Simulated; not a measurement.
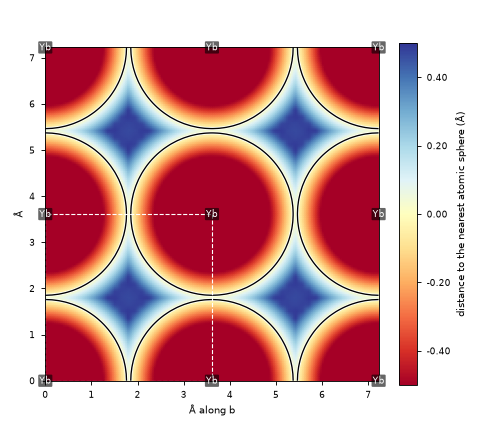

Map of the distance to the nearest atomic sphere in YbZn (Pm-3m), computed on the section x = 0.000 (parallel to b and c; the dashed line is one cell). The black line marks the spheres' surfaces; positive values are empty space; unlabelled circles belong to atoms above or below the section.

Atoms are hard spheres with metallic radii: Yb 1.76 Å, Zn 1.34 Å.

Source of the atomic positions: the input geometry of an electronic-structure calculation (not necessarily at equilibrium).

Space group Pm-3m (No. 221). a = 3.612 Å, b = 3.612 Å, c = 3.612 Å, α = 90.00°, β = 90.00°, γ = 90.00°
| atom | site | symmetry | x | y | z |
| --- | --- | --- | --- | --- | --- |
| Yb | 1a | m-3m | 0.0000 | 0.0000 | 0.0000 |
| Zn | 1b | m-3m | 0.5000 | 0.5000 | 0.5000 |

Where is the largest hole in this section, and how large is it?

Answer. At 0.000, 0.383, 0.500 (fractional), where the distance reaches 0.51 Å; it is enclosed by 2 Yb + 2 Zn. It is the largest hole of the crystal.

How much of the crystal lies outside the spheres?

Answer. About 30 % of the cell's volume, and 25 % of this section's area.

What can pass through?

Answer. The largest sphere that fits anywhere has a diameter of 1.03 Å; the largest that can travel through the crystal, about 0.6 Å.

Time and hardware: the calculation behind this (2 atoms in its input) took 30 s of wall time on one thread (processor not recorded). The program was a development build.
